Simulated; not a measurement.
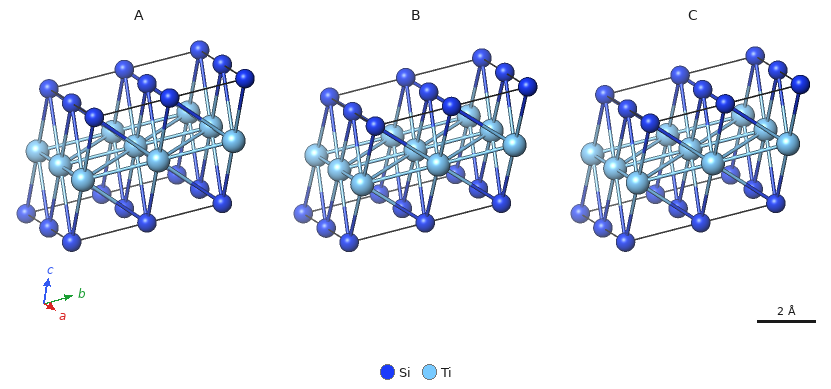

3 geometries from one relaxation of crystalline TiSi (set up in R-3m), in shuffled order. Style: ball-and-stick. Shown: the cell of the calculation, slightly off an axis.

Case: 4 of 8 Ti sites taken by Si, cell and atoms relaxed.

Theory: DFT PBE, scalar-relativistic, plane waves, PAW. (plane-wave cutoff 420 eV; k-point mesh 8 × 8 × 8; occupations gaussian; smearing width 0.1 eV; no spin polarisation; cell and atoms relaxed; force threshold 0.015 eV/Å; at most 60 steps)

Put them in the order of the run, from the start to the converged end.

Answer. A, C, B. They are steps 0, 1, 4, at +0.472 eV per cell of the calculation, +49.9 meV per cell of the calculation relative to the last. After 3 accepted moves (4 points after the start) the energy has fallen by 0.472 eV per cell of the calculation. All forces vanish by symmetry, so only the cell relaxes. Pressure: −7.06 GPa at the start and −0.07 GPa at the end. The SCF was repeated once at an unchanged geometry on a basis and grid sized afresh for the cell, which shifted the energy by 0.8 meV per cell of the calculation at most. The atoms keep their places relative to the cell (all moves are under 0.005 Å). The drawn cell changes as follows: a = b 5.647 → 5.707 Å (+1.1 %), c 5.647 → 5.411 Å (−4.2 %), α 60.0° → 58.2°, β 60.0° → 58.2°; the volume changes by −4.9 %. Near-neighbour distances that change, for instance: Si–Ti 2.824 → 2.706 Å, Ti–Ti 2.824 → 2.854 Å. Bond angles that change, for instance: Ti–Si–Ti 60.0° → 63.7°, Ti–Si–Ti 120.0° → 116.3°. The space group stays R-3m (No. 166).

Run time: the PBE cell relaxation behind this (8 atoms in its input) took 2.7 min of wall time on one thread of Intel Xeon Platinum 8259CL (Skylake/Cascade Lake), with a peak memory of 0.62 GiB. Launch command: `dft run input.yaml --threads 1 --pin off --max-ram 2560MiB --backend cpu --events-out ev --progress --plain --runs-dir out`. The host was shared, so the time is rough. The program was a development build.
